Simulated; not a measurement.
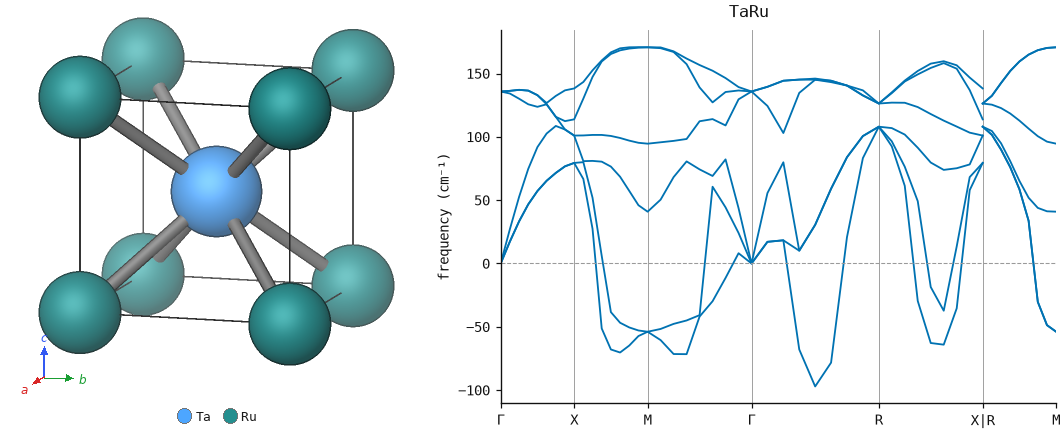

The plot gives the computed phonon dispersion along Γ–X–M–Γ–R–X|R–M for TaRu, space group Pm-3m (No. 221). Imaginary frequencies are drawn as negative. The conventional cell is drawn beside the plot.

The given structure:
```cif
data_structure
_symmetry_space_group_name_H-M 'P 1'
_symmetry_Int_Tables_number 1
_cell_length_a 3.1629
_cell_length_b 3.1629
_cell_length_c 3.1629
_cell_angle_alpha 90.000
_cell_angle_beta 90.000
_cell_angle_gamma 90.000
_cell_volume 31.64
loop_
_atom_site_label
_atom_site_type_symbol
_atom_site_fract_x
_atom_site_fract_y
_atom_site_fract_z
_atom_site_occupancy
Ta1 Ta 0.50000 0.50000 0.50000 1
Ru1 Ru 0.00000 0.00000 0.00000 1
```

Calculation: harmonic phonon frequencies at points of high symmetry, interpolated from the force constants of a q mesh with the long-range term in polar insulators, imaginary frequencies are negative; plane waves with PAW datasets, Γ-centred k mesh. Level: PBEsol, no spin polarisation.

```csv
setting,value
wave cutoff,420 eV
k mesh,16×16×16
occupations,Fermi–Dirac
smearing width,0.15 eV
volume relative to the relaxed cell,1.02
phonon method,linear response
q mesh,4×4×4
```

This calculation gives: highest frequency on the path 170.8 cm⁻¹, lowest frequency at R 108.0 cm⁻¹ and lowest frequency on the path 97.1i cm⁻¹.

Now the cell is compressed by 3.9 % in volume, to 15.20 Å³/atom. Predict the effect.

The highest frequency on the path rises from 170.8 to 193.3 cm⁻¹ (+13 %), the lowest frequency at R rises from 108.0 to 128.7 cm⁻¹ (+19 %) and the lowest frequency on the path goes from 97.1i to 96.3i cm⁻¹. The shift of the highest frequency on the path amounts to a Grüneisen parameter of 3.09. Both cells are dynamically unstable.

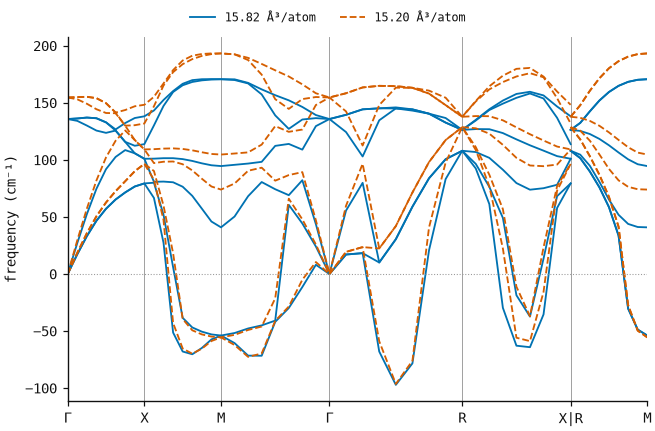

The two results together.

For both, limits of the calculation: metal sensitive to the k mesh; vibrations at or below zero.

Of two timed runs behind this (PBEsol phonon), the shorter took 17 min of wall time and the longer 18 min, on 2 threads of virtual AMD Turin (Zen 5). Launch command: `dft run input.yaml --threads 2 --pin off --max-ram 6144MiB --backend cpu --events-out ev --progress --plain --runs-dir out`. The hosts were shared, so the times are rough. The program was a development build.
